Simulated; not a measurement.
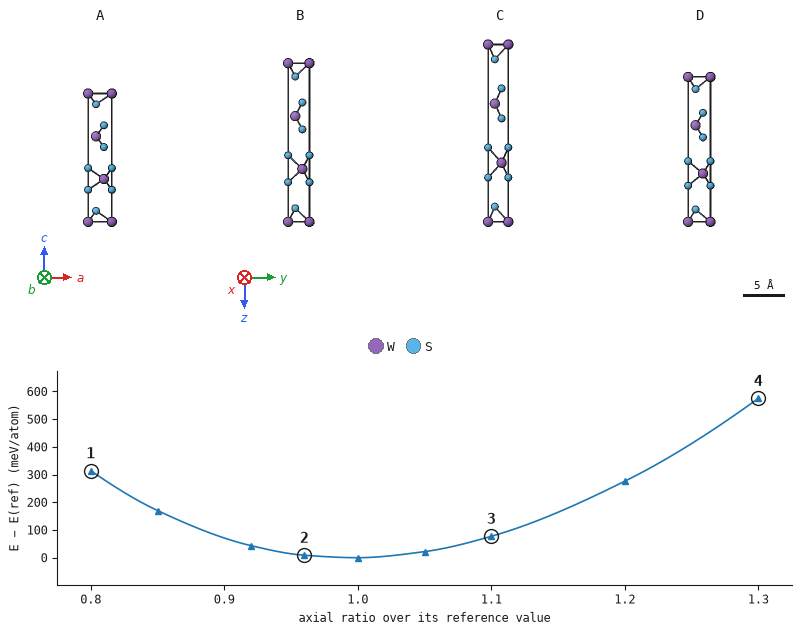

Crystalline WS$_{2}$ (R3m): the ratio of the cell's length along z to its lengths across, counted as 1 for the reference, is changed at fixed volume (a c/a path), with the atoms kept at their fractional coordinates. x, y and z are the Cartesian axes of the input. The frames are shuffled; the numbered points of the plot belong to them. A ball-and-stick model of the conventional cell (3 times the calculation's cell), seen along the b axis. Lengths and directions refer to the drawn axes.

Method: DFT r2SCAN, scalar-relativistic, plane waves, PAW. (plane-wave cutoff 500 eV; k-point mesh 12 × 12 × 12; occupations gaussian; smearing width 0.05 eV; no spin polarisation). Energies (free energies at the smearing named) are counted from the cell as listed in its source, which wasn't relaxed.

### Match the frames to the points.

Point 1 is frame A (the relative ratio 0.80, 314 meV/atom); 2 is frame D (the relative ratio 0.96, 9 meV/atom); 3 is frame B (the relative ratio 1.10, 77 meV/atom); 4 is frame C (the relative ratio 1.30, 575 meV/atom). The lowest computed point lies at the relative ratio 1.00 (0 meV/atom). At the ends of the scan the energy is 314 meV/atom (0.80) and 575 meV/atom (1.30). The unrelaxed reference is under a pressure of 2.6 GPa. The distortion keeps the space group R3m. At the relative ratio 1.30 the cell of the drawing goes a 3.158 → 2.894 Å, b 3.158 → 2.894 Å, c 18.490 → 22.024 Å. The band gap on the mesh, 1.13 eV in the reference, closes at 0.80, 0.85.

Timing: 9 of the runs behind this (r2SCAN single point; inputs of 3 atoms) took 57 s to 1.7 min of wall time each (median 72 s), on one thread of Intel Xeon at 2.5 GHz (Skylake/Cascade Lake). Launch command: `dft run input.yaml --threads 1 --pin off --max-ram 2560MiB --backend cpu --events-out ev --progress --plain --runs-dir out`. The hosts were shared with other jobs. The program was a development build.
